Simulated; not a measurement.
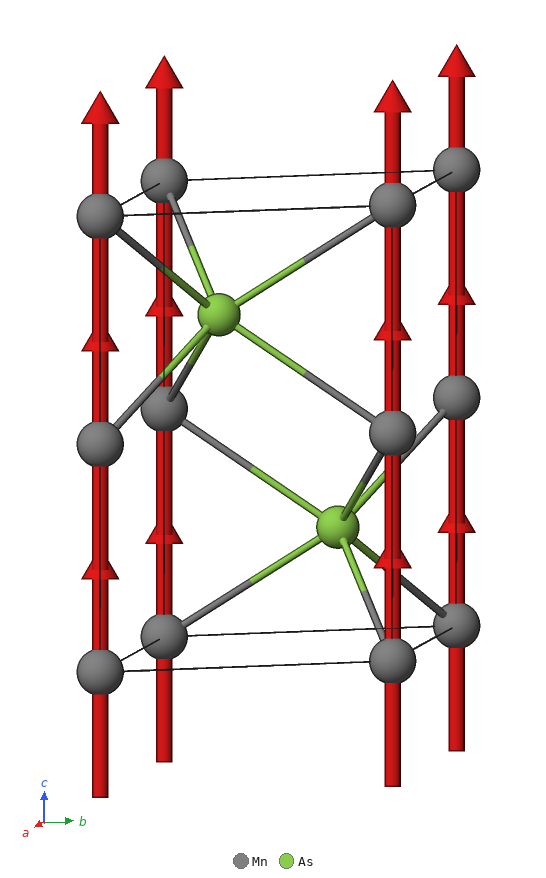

Drawn in the ball-and-stick manner and seen slightly off an axis. The wireframe shows the simulation cell. Arrows are the site magnetic moments above 0.25 μB (those induced on non-metal atoms are left out); longer means larger, and red and blue are up and down (without spin-orbit coupling the axis itself is arbitrary).

This is the state reached for MnAs. Method used: DFT PBEsol, scalar-relativistic, plane waves, PAW. It ran with plane-wave cutoff 420 eV, k-mesh 12×12×8, Gaussian smearing of 0.1 eV, collinear spins.

Name the magnetic order and give the moments.

Ferromagnetic (within this cell). Site moments: 2 Mn +2.4 μB. The net spin moment of the whole cell is 4.9 μB.

It goes back to a structure as deposited in the Crystallography Open Database, with elements exchanged, so it need not be a known form of the compound. The picture shows the end point of a geometry optimisation with the program, DFT PBEsol, scalar-relativistic, plane waves, PAW.

Run time: the PBEsol cell relaxation behind this (4 atoms in its input) took 30 s of wall time on one thread of Intel Xeon 6975P-C (Granite Rapids), with a peak memory of 0.67 GiB. The host was shared, so the time is rough. The program was a development build.
